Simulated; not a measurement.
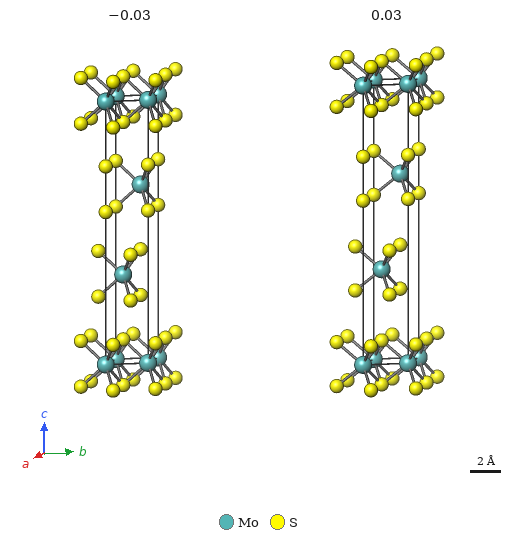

A crystal of MoS2 (set up in R3m), under equal strain along all axes (cell held, atoms relaxed), with energies (extrapolated to zero smearing) counted from the relaxed crystal, which is the row at zero. The picture shows the first and the last member. A ball-and-stick model of the cell of the calculation, seen slightly off an axis.

Computed with an electronic-structure code: DFT PBEsol, scalar-relativistic, plane waves, PAW. Set-up: plane-wave cutoff 420 eV; k-point mesh 12 × 12 × 2; occupations gaussian; smearing width 0.02 eV; no spin polarisation; atoms relaxed in a fixed cell; force threshold 0.008 eV/Å.

| strain | energy (meV/atom) | a (Å) | c (Å) | band gap (eV) |
| --- | --- | --- | --- | --- |
| −0.03 | 33.19 | 3.049 | 18.290 | 0.84 |
| −0.02 | ? | ? | ? | ? |
| −0.01 | 3.47 | 3.112 | 18.667 | 0.95 |
| 0.0 | 0.00 | 3.143 | 18.855 | 0.99 |
| 0.01 | 3.28 | 3.175 | 19.044 | 1.01 |
| 0.02 | 12.77 | 3.206 | 19.232 | 0.84 |
| 0.03 | 28.01 | 3.237 | 19.421 | 0.68 |

### One row is withheld. What does the calculation give there?

A parabola through three neighbouring rows (−0.03, −0.01, 0.0) gives, with Lagrange weights, (0.3333)(33.19) + (1.0000)(3.47) + (−0.3333)(0.00) = 14.53 meV/atom. The calculation gives 14.29 meV/atom (a = 3.080 Å, c = 18.478 Å). The estimate is 0.24 meV/atom too high. For the gap a parabola through the rows −0.03, −0.01, 0.0 gives 0.90 eV, and the calculation 0.90 eV (semilocal gaps, lower than measured ones as a rule). From the first member to the last: Mo–Mo 3.049 → 3.237 Å, Mo–S 2.372 → 2.414 Å.

The whole series:

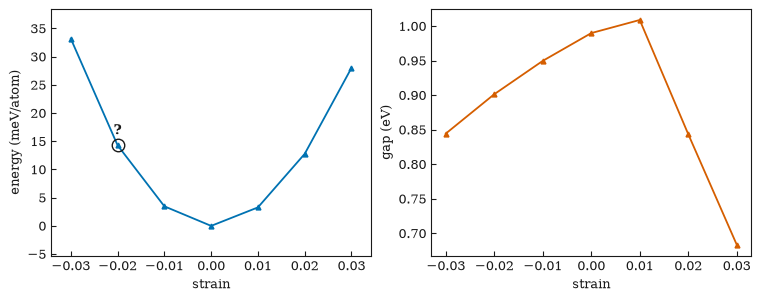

Limits of the set-up: without a dispersion correction the spacing of layers or molecules that only dispersion holds together is unreliable.

Wall time of the runs with 9 atoms in the input, where recorded: PBEsol single point, 21 s; PBEsol relaxation (6 runs), 84 s to 1.7 min each. They ran on one thread of Arm Neoverse V2. Launch command: `dft run input.yaml --threads 1 --pin off --max-ram 2560MiB --backend cpu --events-out ev --progress --plain --runs-dir out`. The times give a sense of scale, and aren't a controlled comparison. The hosts were shared, and the program was a development build.
